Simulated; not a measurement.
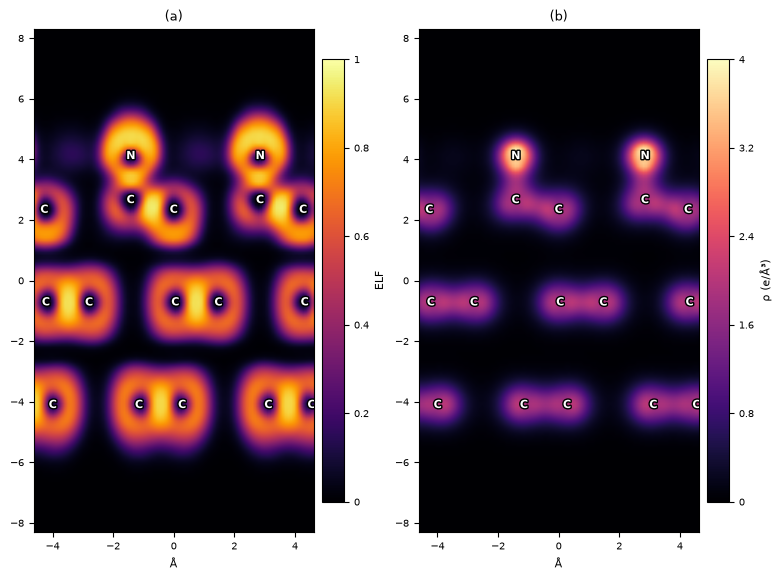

The picture shows: C₆N (slab). (a) electron localisation function; (b) valence pseudo-density on the (110) plane of the calculation cell, a cut from vacuum to vacuum.

The SCF solution may not be the lowest one; the program warned that a starting moment wasn't kept; spin-polarised, but the moments vanished.

These are results of DFT PBE+D3(BJ), scalar-relativistic, plane waves, PAW, not measurements.

```xyz
7
Lattice="2.4656 0.0000 0.0000 -1.2328 2.1342 0.0000 0.0000 0.0000 25.7843" Properties=species:S:1:pos:R:3 pbc="T T T"
C     1.2328    0.7115    8.5000
C     0.0000    1.4226    8.5000
C    -0.0348    0.3903   11.8824
C     1.1979    1.1019   11.8873
C     1.0919    1.0214   14.9420
C    -0.1411    1.7317   15.2633
N    -0.1428    1.7208   16.7162
```

### Read the bonding off the picture.

The section cuts through C and N sites.
C–C (1.42 Å): the density is about 2 e/Å³ at the midpoint; the ELF peaks at about 0.95 between the atoms.
C–N (1.45 Å): the density is about 1.9 e/Å³ at the midpoint; the ELF peaks at about 0.90 between the atoms.
The density dies away to nearly zero in the vacuum.
The ELF also peaks beside N, away from the bonds: lone-pair regions.

Run time: the PBE+D3(BJ) relaxation behind this (7 atoms in its input) took 24 min of wall time on one thread of Intel Xeon Platinum 8488C (Sapphire Rapids), with a peak memory of 0.7 GiB. The command was `dft run input.yaml --threads 1 --pin off --max-ram 2560MiB --backend cpu --events-out ev --progress --plain --runs-dir out`. The host was shared, and the program was a development build.
